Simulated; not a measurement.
# Calculations on N

### Relaxation

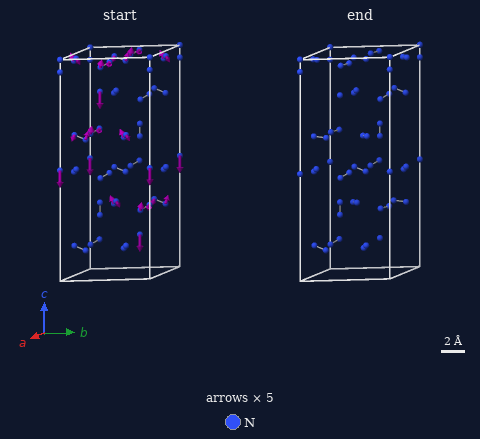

The structure of a defect cell of composition N before (left) and after (right) a relaxation, at one scale. The purple arrows give the displacements, 5 times their true length.

The picture is a ball-and-stick view of the conventional cell (3 times the calculation's cell) (origin shifted), seen slightly off an axis. Lengths and directions refer to the drawn axes.

Case: N vacancy after atom 13 has jumped, atoms relaxed.

These are results of DFT PBE+D3(BJ), scalar-relativistic, plane waves, PAW, not measurements. Settings: plane-wave cutoff 420 eV; k-point mesh 4 × 4 × 4; occupations gaussian; smearing width 0.05 eV; no spin polarisation; atoms relaxed in a fixed cell; force threshold 0.02 eV/Å; at most 50 steps.

Question: Describe what moved and what it gained.

Answer: An N atom moves most: 0.31 Å along −c. The cell stays as it was. Over 8 accepted moves (13 points after the start) the energy falls by 8.0 meV per cell of the calculation. Largest force component: 0.024 eV/Å at the start, 0.008 eV/Å at the end. The line search rejected the trial steps at points 6, 10, 12 of the run, counted from 0. 2 steps only repeated the SCF at the same geometry. The forces were under the threshold at step 4 (counted from 0), but the run went on from there. The run took 97 s on 4 threads of Arm Neoverse V2 (shared host), peak memory 0.81 GiB.

Limits of the set-up: the cell has an odd number of electrons but was run without spin polarisation; the periodic images lie only 8.0 Å apart, so the values are limited by the cell's size.

### Relaxation

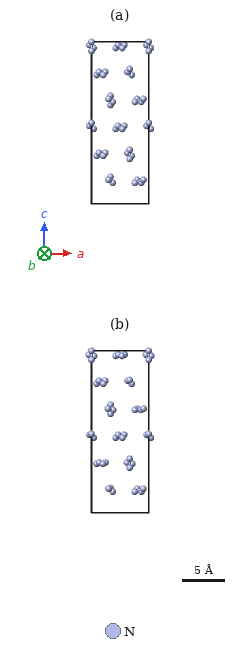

The structure of a defect cell of composition N before (top) and after (bottom) a relaxation, at one scale.

Style: ball-and-stick. Shown: the conventional cell (3 times the calculation's cell) (origin shifted), along the b axis. Lengths and directions refer to the drawn axes.

Case: N vacancy, atoms relaxed.

All numbers below come from an electronic-structure code, DFT PBE+D3(BJ), scalar-relativistic, plane waves, PAW. Settings: plane-wave cutoff 420 eV; k-point mesh 4 × 4 × 4; occupations gaussian; smearing width 0.05 eV; no spin polarisation; atoms relaxed in a fixed cell; force threshold 0.02 eV/Å; at most 50 steps.

**Summarise the run.**

The largest move is that of an N atom, 0.26 Å along −c. The cell doesn't change. After 6 accepted moves (9 points after the start) the energy has fallen by 7.4 meV per cell of the calculation. The largest force component goes from 0.024 to 0.011 eV/Å. The line search rejected the trial step at point 5 of the run, counted from 0. 2 steps only repeated the SCF at the same geometry. The forces were under the threshold at step 3 (counted from 0), but the run went on from there.

Limits of the set-up: the cell has an odd number of electrons but was run without spin polarisation; the periodic images lie only 8.0 Å apart, so the values are limited by the cell's size.

### Vacancy jump

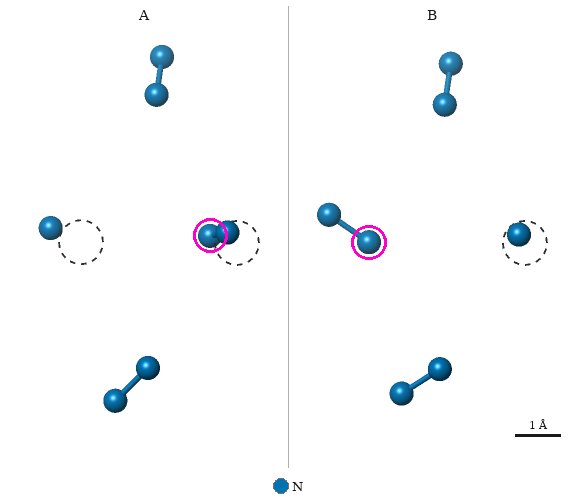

A vacancy jump of nitrogen in N (Pa-3 phase), in a neutral cell with 15 atoms, whose images lie 8.0 Å apart. One frame is the relaxed vacancy; in the other the neighbouring N atom (ringed) was set half-way along its jump of 3.56 Å and all atoms were relaxed in the symmetry of that start. Dashed circles mark empty sites. The picture is a ball-and-stick view of the slice 3.8 Å thick through the jump, out to 4.2 Å from its middle, seen across the jump.

All numbers below come from DFT PBE+D3(BJ), scalar-relativistic, plane waves, PAW. Set-up: plane-wave cutoff 420 eV; k-point mesh 4 × 4 × 4; occupations gaussian; smearing width 0.05 eV; no spin polarisation; atoms relaxed in a fixed cell; force threshold 0.02 eV/Å.

> What does the half-way point cost?

Frame A is the half-way start after relaxation. It lies 0.00 eV above the relaxed vacancy. The atom slides 0.33 of the jump length along the path, so the half-way point isn't stationary and this energy isn't the barrier. There it has 1 N as nearest neighbours, the closest at 1.10 Å. Both cells are metallic on the mesh.

Limits of the set-up: the cell has an odd number of electrons but was run without spin polarisation; the periodic images lie only 8.0 Å apart, so the values are limited by the cell's size.
